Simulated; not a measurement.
System: EuCu₂Sn₂.

Input

```
crystal:
  lattice:
    - [5.60531823, -2.15228837, 0.0]
    - [5.60531823, 2.15228837, 0.0]
    - [-1.52965039, 0.0, 4.52062326]
  atoms:
    - { symbol: Cu, position: [0.25785662, 0.25785662, 0.85591815] }
    - { symbol: Cu, position: [0.74214338, 0.74214338, 0.14408185] }
    - { symbol: Eu, position: [0.0, 0.0, 0.0], spin: 7.4 }
    - { symbol: Sn, position: [0.64098074, 0.64098074, 0.57185733] }
    - { symbol: Sn, position: [0.35901926, 0.35901926, 0.42814267] }
basis:
  ecutwfc: 420
kpoints:
  mp_grid: { grid: [8, 8, 8] }
hamiltonian:
  xc: pbesol
scf:
  occupations: { method: gaussian, width: 0.05 }
  lower_state_search: "off"
output:
  forces: true
  stress: true
  eigenvalues: true
  populations: true
  hubbard: { sites: [{ species: Eu, l: f }] }
  write_density: true
  write_potential: true
  elf: true
  volumetric_format: npy
magnetization:
  spin_polarized: true
relax:
  adjacent_minimum: "off"
  f_tol: 0.005
  max_steps: 80
  cell: { stress_tol: 0.05 }
```

Launched as:

```sh
dft run input.yaml --threads 8 --pin off --max-ram 14336MiB --backend cpu --events-out ev --progress --plain --runs-dir out
```

Below, planes, directions and counts refer to the conventional cell (a = 11.01 Å, b = 4.23 Å, c = 4.73 Å, α = 90.00°, β = 109.20°, γ = 90.00°).

The fields are those of the run's last geometry, not of the input's.

Space group C2/m; a structure from a database of computed crystals, not necessarily the ambient phase; no Hubbard U on the f states and no spin–orbit coupling; spin-polarised.

The calculation used DFT PBEsol, scalar-relativistic, plane waves, PAW.

Predict the valence pseudo-density, electron localisation function and spin density between the atoms.

Cu–Sn (2.58 Å): the density is about 0.36 e/Å³ at the midpoint; the ELF is about 0.35 at the midpoint.
Sn–Sn (2.94 Å): ρ at the midpoint is about 0.27 e/Å³; the ELF is about 0.45 at the midpoint.
Eu–Cu (3.13 Å): the density is about 0.14 e/Å³ at the midpoint; the ELF is about 0.10 at the midpoint: no localised pair shows between them.
Cu–Sn (2.60 Å): ρ at the midpoint is about 0.35 e/Å³; the ELF is about 0.40 at the midpoint.
The spin density sits on Eu: +6.7 μB (×2) in one cell of 10 atoms: parallel moments, as they must be, since the calculation's own cell holds one magnetic site. The cell of the calculation (5 atoms) carries 6.8 μB of net spin moment.

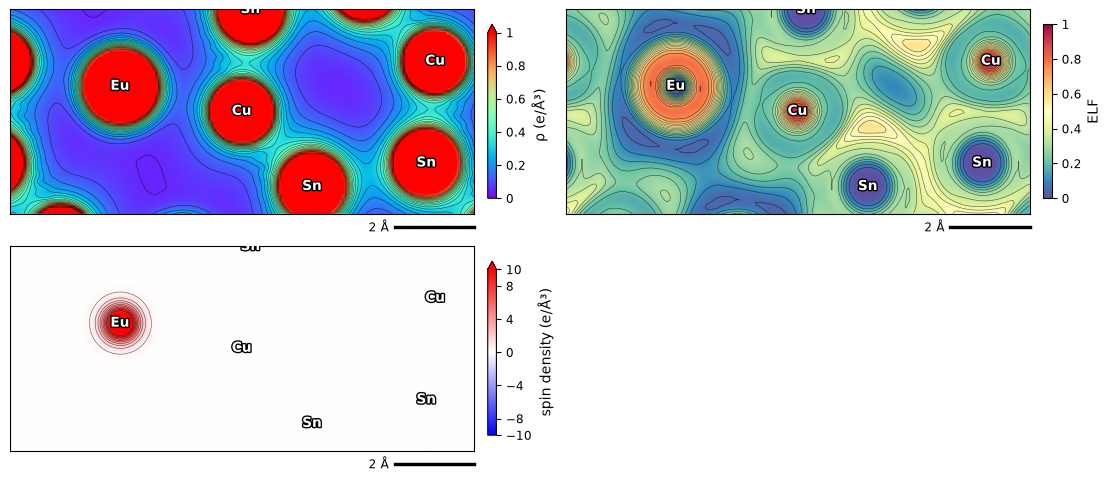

Computed valence pseudo-density, electron localisation function and spin density on the (010) plane of the conventional cell, in this order. 

In a PAW calculation such maps are meaningful between the atoms, not at the nuclei.

Time and hardware: the PBEsol cell relaxation behind this (5 atoms in its input) took 1.9 min (wall time) on 8 threads of Arm Neoverse V2, with a peak memory of 1.5 GiB. The host was shared, and the program was a development build.
